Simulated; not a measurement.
```
Fe Al Ga N
1.0
     5.18971    0.00000    5.53203
     5.19748    0.00000   -5.53229
    -5.19359    6.39084    0.00013
Fe Al Ga N
1 3 12 16
Direct
  0.45893 0.79106 0.25000
  0.70881 0.04181 0.75051
  0.95913 0.29214 0.25000
  0.20830 0.54130 0.74949
  0.54276 0.20868 0.25000
  0.79239 0.45692 0.75039
  0.04022 0.70704 0.25000
  0.29200 0.95653 0.74961
  0.66625 0.83474 0.99959
  0.91666 0.08516 0.50041
  0.16371 0.33149 0.99835
  0.41536 0.58314 0.50165
  0.58309 0.41548 0.99902
  0.83407 0.66646 0.50098
  0.08164 0.91672 0.99881
  0.33284 0.16791 0.50119
  0.35214 0.02112 0.25000
  0.60552 0.26330 0.74910
  0.85394 0.51381 0.25000
  0.10642 0.76420 0.75090
  0.47250 0.64106 0.99184
  0.73066 0.89922 0.50816
  0.96982 0.14560 0.99995
  0.21987 0.39565 0.50005
  0.39278 0.22687 0.99908
  0.64370 0.47779 0.50092
  0.89384 0.72711 0.00014
  0.14370 0.97697 0.49986
  0.77484 0.10791 0.25000
  0.02519 0.35823 0.75051
  0.26945 0.60207 0.25000
  0.52468 0.85773 0.74949
```

Spin-polarised.

The calculation used DFT PBE, scalar-relativistic, plane waves, PAW.

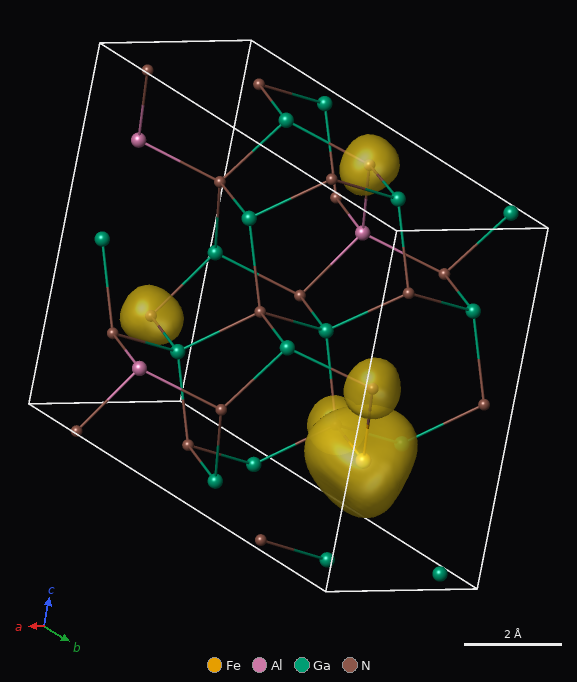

Al₃Ga₁₂FeN₁₆ (cell with a defect). Isosurface of the magnetisation density (up minus down) at +0.05 e/Å³ (yellow), seen at an oblique angle. Sticks mark near contacts.

Core electrons are frozen (PAW), and the valence fields are smoothed inside the atomic spheres.

Which atoms carry the moments, and with what signs?

The largest spin moments sit on Fe: +3.4 μB in one cell of 32 atoms, with smaller moments on other sites: N (up to +0.14 μB): a single local moment. The cell of the calculation (32 atoms) carries 5.0 μB of net spin moment.

Run time: the PBE relaxation behind this (32 atoms in its input) took 59 s (wall time) on 4 threads of virtual AMD Turin (Zen 5), with a peak memory of 1.6 GiB. The command was `dft run input.yaml --threads 4 --pin off --max-ram 10240MiB --backend cpu --events-out ev --progress --plain --runs-dir out`. The host was shared, so the time is rough. The program was a development build.
